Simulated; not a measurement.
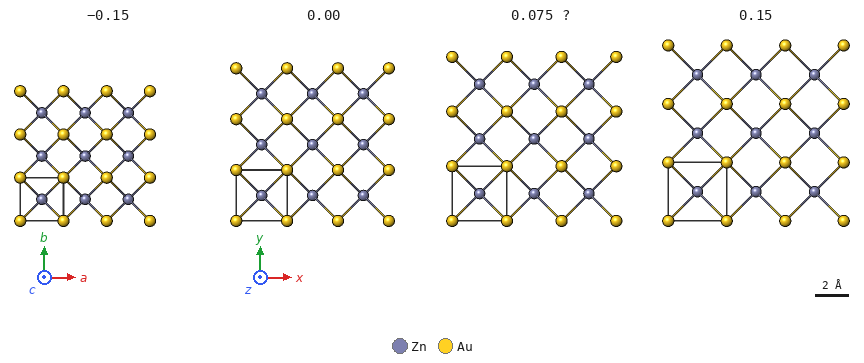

Energy scan for solid ZnAu (Pm-3m), in which the cell is strained equally along x and y, with the atoms kept at their fractional coordinates. x, y and z are the Cartesian axes of the input. Style: ball-and-stick. Shown: the cell of the calculation, repeated 3 × 3 × 2 with one cell outlined, along the c axis.

Computed with an electronic-structure code, DFT LDA, scalar-relativistic, plane waves, PAW. (plane-wave cutoff 420 eV; k-point mesh 16 × 16 × 16; occupations gaussian; smearing width 0.15 eV; no spin polarisation). Energies (free energies at the smearing named) are counted from the cell as listed in its source, which wasn't relaxed.

| strain | E − E(ref) (meV/atom) |
| --- | --- |
| −0.1500 | 768 |
| −0.1125 | 319 |
| −0.0750 | 81 |
| 0.0000 | 0 |
| 0.0375 | 80 |
| 0.0750 | ? |
| 0.1125 | 357 |
| 0.1500 | 522 |

**Estimate the missing energy from the other rows, and compare with the calculation.**

A straight line between the two neighbours gives 218 meV/atom. A cubic through the four nearest rows (0.0000, 0.0375, 0.1125, 0.1500) gives, with Lagrange weights, (−0.1667)(0) + (0.6667)(80) + (0.6667)(357) + (−0.1667)(522) = 204 meV/atom. The calculation gives 205 meV/atom, so the cubic is 1 meV/atom too low and the straight line 13 meV/atom too high, as the curve bends upwards here.

The whole profile:

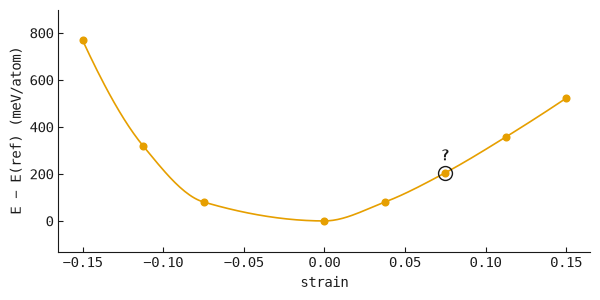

Cost: 8 of the runs behind this (LDA single point; inputs of 2 atoms) took 2.5 to 9.9 s of wall time each (median 5.4 s), on one thread (processor not recorded). Launch command: `dft run input.yaml --threads 1 --pin off --max-ram 1228MiB --backend cpu --events-out ev --progress --plain --runs-dir out`. The program was a development build.
